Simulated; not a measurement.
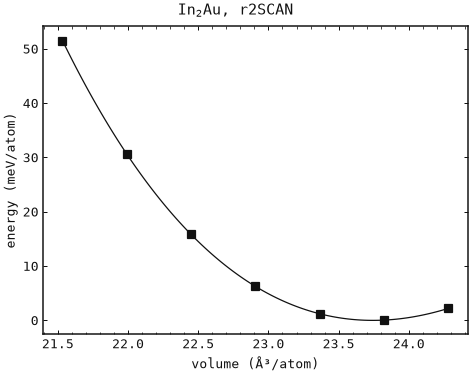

Plotted: energy against volume for In₂Au, space group Fm-3m (No. 225).

Starting cell:
```yaml
crystal:
  lattice:
    - [0.00000, 3.25100, 3.25100]
    - [3.25100, 0.00000, 3.25100]
    - [3.25100, 3.25100, 0.00000]
  atoms:
    - { symbol: Au, position: [0.00000, 0.00000, 0.00000] }
    - { symbol: In, position: [0.75000, 0.75000, 0.75000] }
    - { symbol: In, position: [0.25000, 0.25000, 0.25000] }
```

How it was computed, with an electronic-structure code: plane-wave DFT, no spin polarisation; energies at scaled volumes of the given cell, shape and fractions fixed, counted from the fit's minimum, third-order Birch-Murnaghan fit. Level: r2SCAN.

- k mesh: 7×7×7
- occupations: Fermi–Dirac
- smearing width: 0.05 eV
- potentials: built-in PAW
- wave cutoff: 500 eV
- density cutoff: 2000 eV

This calculation gives: equilibrium volume 23.74 Å³/atom and bulk modulus 61.8 GPa.

Now the level changes from r2SCAN to LDA. The second calculation uses wave cutoff 420.0 eV. How do these quantities change?

The equilibrium volume falls from 23.74 to 22.64 Å³/atom (−4.6 %) and the bulk modulus rises from 61.8 to 70.2 GPa (+14 %).

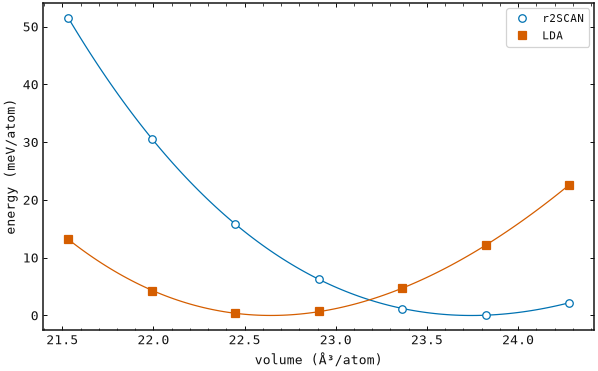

The two results together.

For both, limits of the calculation: spin-orbit coupling left out, heavy elements.

V0 and the bulk modulus come from third-order Birch–Murnaghan fits.

Wall-clock times with 3 atoms in the input: LDA single point (7 runs), 1.5 to 2 s each; r2SCAN single point (7 runs), 3.5 to 4.5 s each; LDA equation of state, 13 s; r2SCAN equation of state, 27 s. They ran on one thread of Intel Xeon at 2.3 GHz. This isn't a like-for-like benchmark. The hosts were shared with other jobs. The program was a development build.
